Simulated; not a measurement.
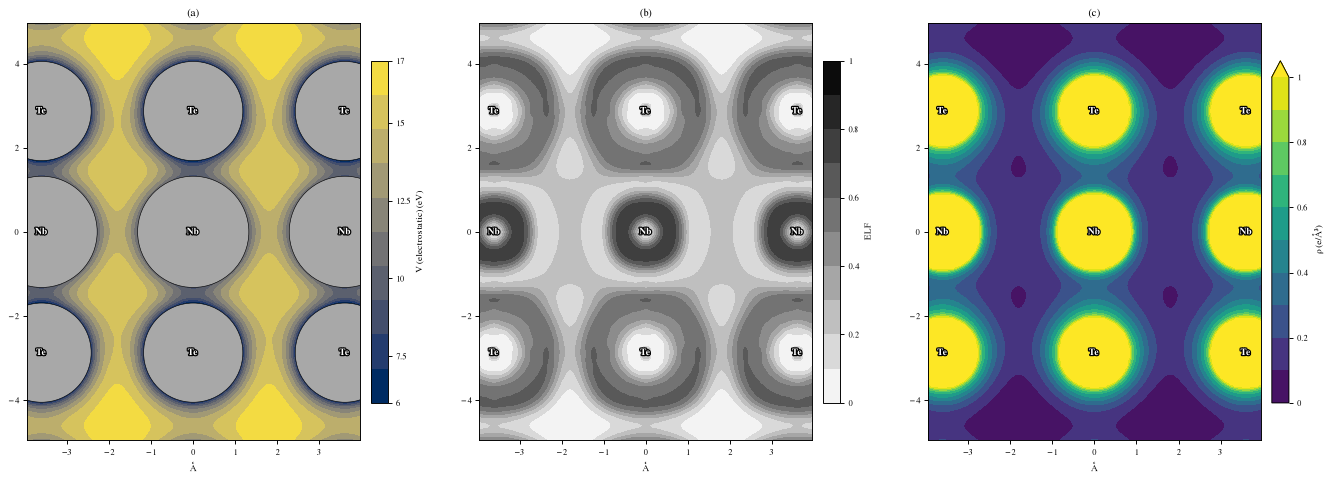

NbTe2. (a) electrostatic potential energy of an electron; (b) electron localisation function; (c) valence charge density (pseudo) on the (100) plane of the conventional cell. Grey discs cover the atomic cores in the potential map.

Space group C2/m.

The calculation used DFT PBE+D3(BJ), spin-orbit coupling, plane waves, PAW.

The density is the valence pseudo-density of a PAW calculation; it isn't the true density close to the nuclei.

Input file:

```
crystal:
  lattice:
    - [7.1917016854, -1.8022097454, 0.0503897743]
    - [7.1917016854, 1.8022097454, 0.0503897743]
    - [-3.1315807513, 0.0, 8.6681912583]
  atoms:
    - { symbol: Nb, position: [0.3629641497, 0.3629641497, 0.7117391278] }
    - { symbol: Nb, position: [0.6370358503, 0.6370358503, 0.2882608722] }
    - { symbol: Nb, position: [0.0, 0.0, 0.0] }
    - { symbol: Te, position: [0.7014148155, 0.7014148155, 0.6205813169] }
    - { symbol: Te, position: [0.2985851845, 0.2985851845, 0.3794186831] }
    - { symbol: Te, position: [-0.0006563228, -0.0006563228, 0.3111900734] }
    - { symbol: Te, position: [1.0006563228, 1.0006563228, 0.6888099266] }
    - { symbol: Te, position: [0.347819097, 0.347819097, 0.993079485] }
    - { symbol: Te, position: [0.652180903, 0.652180903, 0.006920515] }
basis:
  ecutwfc: 420
kpoints:
  mp_grid: { grid: [10, 10, 4] }
  band_path:
    path:
      - [[0.0, 0.0, 0.0], [-0.26765911, 0.26765911, 0.0]]
      - [[-0.73234089, -0.26765911, 0.0], [-0.5, -0.5, 0.0], [0.0, 0.0, 0.0], [-0.5, -0.5, 0.5], [-0.74152324, -0.25847676, 0.5]]
      - [[-0.25847676, 0.25847676, 0.5], [0.0, 0.0, 0.5], [0.0, 0.0, 0.0]]
      - [[-0.5, 0.0, 0.5], [0.0, 0.0, 0.0], [-0.5, 0.0, 0.0]]
    npoints: 10
hamiltonian:
  xc: pbe
  dispersion: d3bj
scf:
  occupations: { method: gaussian, width: 0.1 }
output:
  forces: true
  stress: true
  eigenvalues: true
  populations: true
  dos: { projected: true, de: 0.02 }
  bader: false
  write_density: true
  write_potential: true
  elf: true
  volumetric_format: npy
magnetization:
  noncollinear: true
  spin_orbit: true
```

Launched as:

```sh
dft run input.yaml --threads 8 --pin off --max-ram 22528MiB --backend cpu --events-out ev --progress --plain --runs-dir out
```

Below, planes, directions and counts refer to the conventional cell (a = 14.38 Å, b = 3.60 Å, c = 9.22 Å, α = 90.00°, β = 109.46°, γ = 90.00°).

Question: Interpret the plot.

Answer:
- The plane passes through Nb and Te nuclei.
- Nb–Te (2.87 Å): ρ is about 0.33 e/Å³ halfway; the ELF peaks at about 0.60 in the valence shell of Te, 1.3 Å from its nucleus, and is about 0.40 at the midpoint.
- Between the atoms the lowest density in this plane is 0.02 e/Å³.
- The features right at Nb lie inside the PAW spheres, where the map follows smoothed inner orbitals and isn't to be read closely.
- Outside the cores the potential energy rises away from the atoms and is highest about 2.5 Å from the nearest atoms; its zero is arbitrary.

Cost: the PBE+D3(BJ) single point with spin-orbit coupling behind this (9 atoms in its input) took 3.5 min of wall time on 8 threads of Intel Xeon 6975P-C (Granite Rapids), with a peak memory of 8.5 GiB. The host was shared, so the time is rough. The program was a development build.
